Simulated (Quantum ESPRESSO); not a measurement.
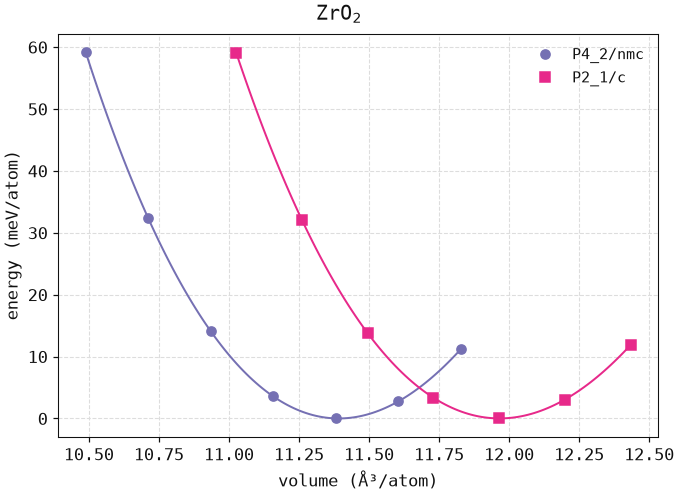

The figure shows the energy against volume, with one curve for each structure, for ZrO₂. Each energy curve has its own zero, so the curves don't rank the structures.

How it was computed, with Quantum ESPRESSO 7.5: plane-wave DFT, no spin polarisation; energies at scaled volumes of the given cell, shape and fractions fixed, counted from the fit's minimum, third-order Birch-Murnaghan fit. Level: PBE.

```tsv
setting	value
occupations	Fermi–Dirac
smearing width	0.05 eV
potentials	SSSP 1.3 efficiency PBE
wave cutoff	748.3 eV
density cutoff	5987 eV
```

Settings that differ: P4_2/nmc: k mesh 7×7×5; P2_1/c: k mesh 3×3×3.

Give the values behind the plot as a table.

P4_2/nmc:
```
volume (Å³/atom)  energy (meV/atom)
           10.49              59.18
           10.71              32.35
           10.93              14.09
           11.16               3.56
           11.38               0.01
           11.60               2.76
           11.83              11.20
```

P2_1/c:
```
volume (Å³/atom)  energy (meV/atom)
           11.03              59.06
           11.26              32.06
           11.50              13.77
           11.73               3.35
           11.96               0.00
           12.20               3.05
           12.43              11.86
```

Limits of the calculation: the atomic fractions, and in a volume scan the shape, are frozen while scaling, which makes layered, chain and framework solids too stiff.

Time and hardware: of two timed runs behind this (PBE equation of state; inputs of 6 to 12 atoms), the shorter took 4 min of wall time and the longer 7.9 min, on 2 MPI ranks of Arm Neoverse V1. Launch command: `OMP_NUM_THREADS=1 mpirun -n 2 pw.x -nk 2 -in pw.in > pw.out`. The hosts were shared, so the times are rough.
